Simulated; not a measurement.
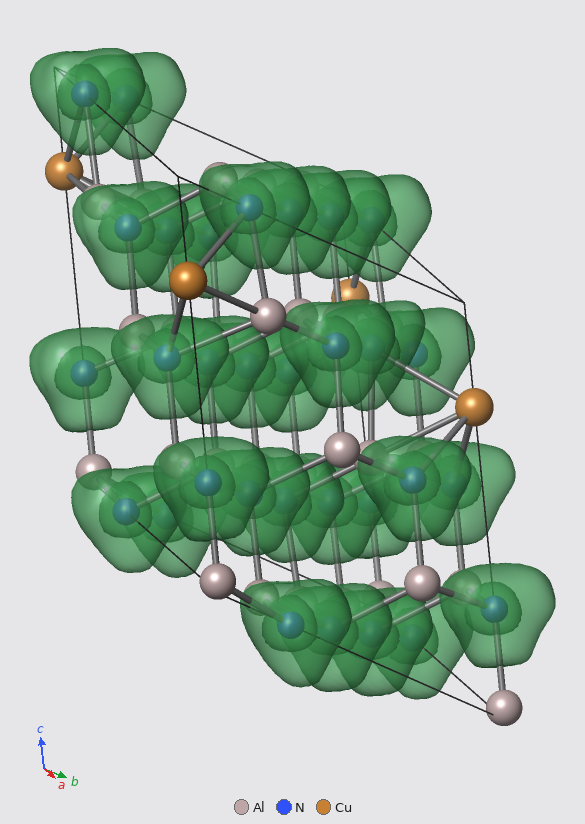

Al₁₆CuN₁₆ (cell with a defect). Isosurface of the electron localisation function at 0.75 (green), seen slightly off an axis. Core shells and regions of very low density are left out. Sticks mark near contacts.

Spin-polarised.

Level of theory: DFT PBE, scalar-relativistic, plane waves, PAW.

Core electrons are frozen (PAW), and the valence fields are smoothed inside the atomic spheres.

Describe the localisation domains.

At this value the surface marks out 16 regions on N in which the atom's valence shell and bonds are merged, counted in one cell of 33 atoms. Regions shared between cells count once. Along the contacts the grid gives the following. Al–N (1.80 Å): the ELF peaks at about 0.85 between the atoms. Al–Cu (2.13 Å): the ELF is about 0.35 at the midpoint.

Does the calculation make it a metal, or give it a gap?

It has no gap at the Fermi level in this calculation.

The PBE relaxation behind this (33 atoms in its input) took 48 s (wall time) on 4 threads of Intel Xeon 6975P-C (Granite Rapids), with a peak memory of 1.2 GiB. The host was shared, so the time is rough. The program was a development build.
